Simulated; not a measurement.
A series of calculations on CaZn$_{2}$Sb$_{2}$

## 1. Relaxation

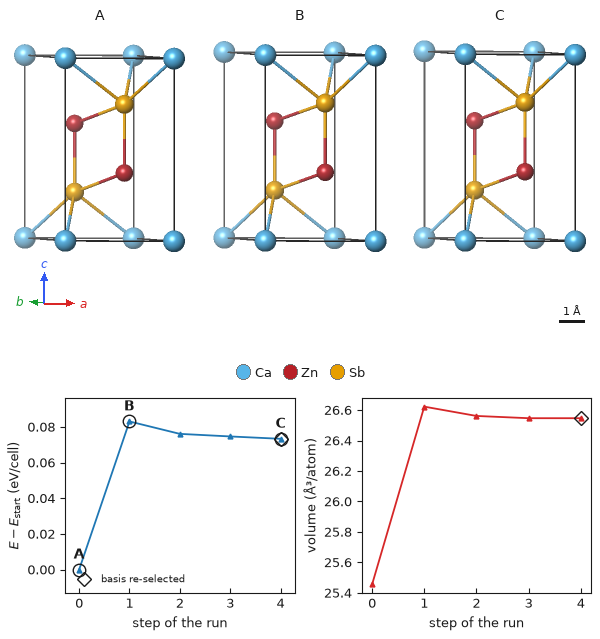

Frames of a relaxation of crystalline CaZn2Sb2 (set up in P-3m1), marked on the history of the run. A ball-and-stick model of the cell of the calculation, seen from a free direction.

Case: relaxed at -3 GPa.

The calculation used an electronic-structure code, DFT PBEsol, scalar-relativistic, plane waves, PAW. Set-up: plane-wave cutoff 420 eV; k-point mesh 12 × 12 × 6; occupations gaussian; smearing width 0.1 eV; target pressure -3 GPa; no spin polarisation; cell and atoms relaxed; force threshold 0.008 eV/Å; at most 50 steps.

### What happens along the run?

After 3 accepted moves (4 points after the start) the energy has risen by 73.3 meV per cell of the calculation. With the target pressure of -3 GPa, the enthalpy E + pV changes by −28.8 meV per cell of the calculation. The largest force component goes from 0.085 to 0.0043 eV/Å. The pressure goes from −1.44 to −2.99 GPa. At 1 point the geometry stayed and the basis and grid were re-selected for the new cell (energy shift of 1.3 meV per cell of the calculation at most each time). The largest moves relative to the cell, 0.037 Å, are those of Sb atoms. By element the largest moves are Sb 0.037 Å, Zn 0.007 Å. Ca stays in place. The volume changes by +4.3 %, with a = b 4.453 → 4.500 Å (+1.1 %), c 7.413 → 7.568 Å (+2.1 %). Among the contacts that change: Ca–Sb 3.198 → 3.266 Å, Sb–Zn 2.786 → 2.814 Å, Sb–Zn 2.699 → 2.718 Å. The space group stays P-3m1 (No. 164). Energy changes below include the shifts from bases selected anew. From step 0 to 1: Sb atoms move most (0.04 Å), volume +4.6 %, energy +83.1 meV per cell of the calculation. From step 1 to 4: volume −0.3 %, energy −9.7 meV per cell of the calculation.

```
step  E − E(0), meV/atom  largest force component, eV/Å  pressure, GPa  volume, Å³/atom                      note
   0                0.00                         0.0849          -1.44           25.455                          
   1               16.61                         0.0342          -3.09           26.623                          
   2               15.22                         0.0098          -3.03           26.562                          
   3               14.93                         0.0045          -2.98           26.547                          
   4               14.67                         0.0043          -2.99           26.547  same geometry, new basis
```

## 2. Relaxation

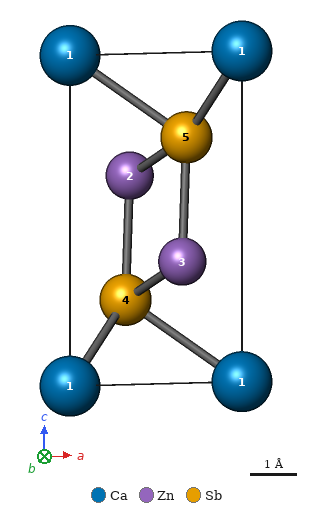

Starting structure of a crystal of CaZn2Sb2 (set up in P-1). A ball-and-stick model of the cell of the calculation, seen along the b axis.

Case: shear of c along a, cell held, atoms relaxed: +3.0 %.

The calculation used DFT PBEsol, scalar-relativistic, plane waves, PAW.

The input:
```yaml
crystal:
  lattice:
    - [4.4109609659, 0.0, 0.0]
    - [-2.2054804829, 3.8200042515, 0.0]
    - [0.2202907363, 0.0, 7.343024542]
  atoms:
    - { symbol: Ca, position: [0.0, 0.0, 0.0] }
    - { symbol: Zn, position: [0.3469661314, 0.6665081545, 0.6320736925] }
    - { symbol: Zn, position: [0.6530338686, 0.3334918455, 0.3679263075] }
    - { symbol: Sb, position: [0.3228150406, 0.6668911224, 0.2567633122] }
    - { symbol: Sb, position: [0.6771849594, 0.3331088776, 0.7432366878] }
basis:
  ecutwfc: 420
kpoints:
  mp_grid: { grid: [12, 12, 6] }
hamiltonian:
  xc: pbesol
scf:
  occupations: { method: gaussian, width: 0.1 }
output:
  forces: true
  stress: true
  eigenvalues: true
relax:
  adjacent_minimum: "off"
  f_tol: 0.008
  max_steps: 40
```

Run as
```bash
dft run input.yaml --threads 1 --pin off --max-ram 2560MiB --backend cpu --events-out ev --progress --plain --runs-dir out
```

Predict the outcome.

Answer. The largest moves, 0.026 Å, are those of Zn2 and Zn3. Zn2 goes along +a. By element the largest moves are Zn 0.026 Å, Sb 0.019 Å. Ca stays in place. The cell doesn't change. Near-neighbour distances that change, for instance: Ca1–Sb4 3.162 → 3.176 Å, Ca1–Sb4 (another image) 3.175 → 3.163 Å, Zn2–Sb5 2.665 → 2.671 Å, Zn2–Sb5 (another image) 2.683 → 2.678 Å. The energy falls by 0.7 meV per cell of the calculation in 3 geometry steps. The largest force component goes from 0.032 to 0.0056 eV/Å.

## 3. A change

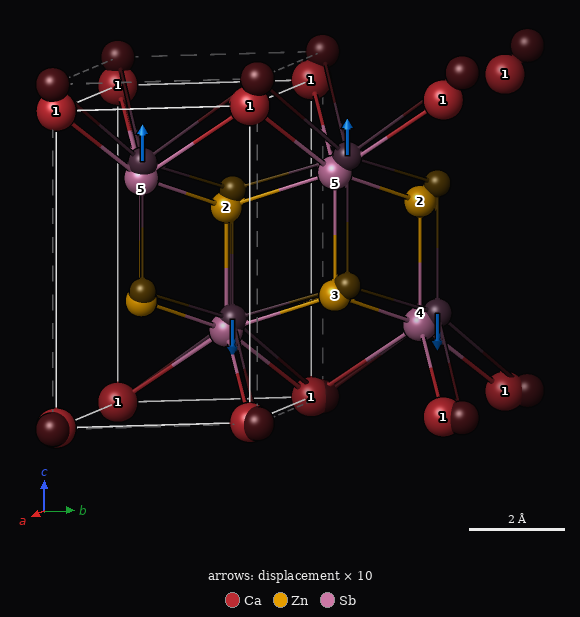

Crystalline CaZn$_{2}$Sb$_{2}$ (set up in P-3m1), drawn pale, and a changed version of it, drawn solid. The blue arrows show how the atoms are displaced (without the part that the change of the cell carries along), magnified 10 times. The picture is a ball-and-stick view of the cell of the calculation, repeated 1 × 2 × 1 with one cell outlined, seen slightly off an axis.

All numbers below come from DFT PBEsol, scalar-relativistic, plane waves, PAW. Set-up: plane-wave cutoff 420 eV; k-point mesh 12 × 12 × 6; occupations gaussian; smearing width 0.1 eV; no spin polarisation.

Question: What was done to the structure, and with what result?

Answer: The crystal is put under a hydrostatic pressure of 15 GPa. Cell and atoms are relaxed at that pressure. The energy rises by 174 meV per atom. Pressure: 0.0 GPa before, 15.0 GPa after. Cell: a = b 4.411 → 4.170 Å (−5.5 %), c 7.343 → 6.744 Å (−8.2 %). Volume −17.9 %. The largest moves relative to the cell, 0.085 Å, are those of Sb4 and Sb5. Sb4 goes along −c. By element the largest moves are Sb 0.085 Å, Zn 0.005 Å. Ca stays in place. Near-neighbour distances before and after: Ca–Sb 3.168 → 2.916 Å, Sb–Zn 2.760 → 2.615 Å, Sb–Zn 2.674 → 2.549 Å. The space group stays P-3m1 (No. 164).

## 4. Series

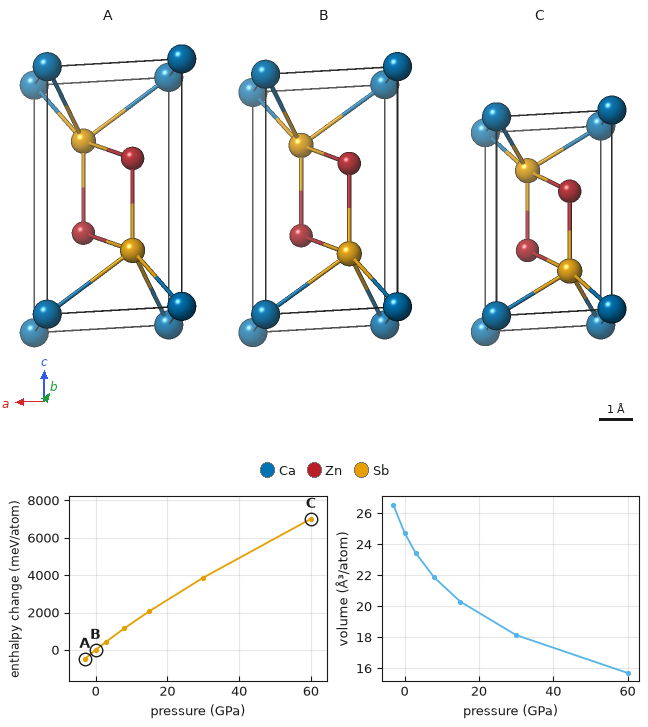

Members of a series of calculations on a crystal of CaZn2Sb2 (set up in P-3m1), marked on the first curve. Style: ball-and-stick. Shown: the cell of the calculation, from a free direction.

These are results of DFT PBEsol, scalar-relativistic, plane waves, PAW, not measurements. Set-up: plane-wave cutoff 420 eV; k-point mesh 12 × 12 × 6; occupations gaussian; smearing width 0.1 eV; no spin polarisation.

**How does the crystal respond to pressure?**

The structure is relaxed at several pressures. A (pressure −3.0 GPa): enthalpy change −479 meV/atom, volume 26.55 Å³ per atom. B (pressure 0.0 GPa): enthalpy change 0.0 meV/atom, volume 24.75 Å³ per atom. C (pressure 60.0 GPa): enthalpy change 7014 meV/atom, volume 15.70 Å³ per atom. The rest compares A with C. Cell: a = b 4.500 → 3.861 Å (−14.2 %), c 7.568 → 6.082 Å (−19.6 %). Volume −40.8 %. Some distances before and after: Ca–Sb 3.266 → 2.628 Å, Sb–Zn 2.814 → 2.437 Å, Sb–Zn 2.718 → 2.389 Å.

Timing: 7 of the runs behind this (inputs of 5 atoms) took 2.4 to 8.3 min of wall time each (median 2.6 min), on one thread of Arm Neoverse V1. For example: PBEsol relaxation, 8.3 min. The hosts were shared with other jobs. The program was a development build.
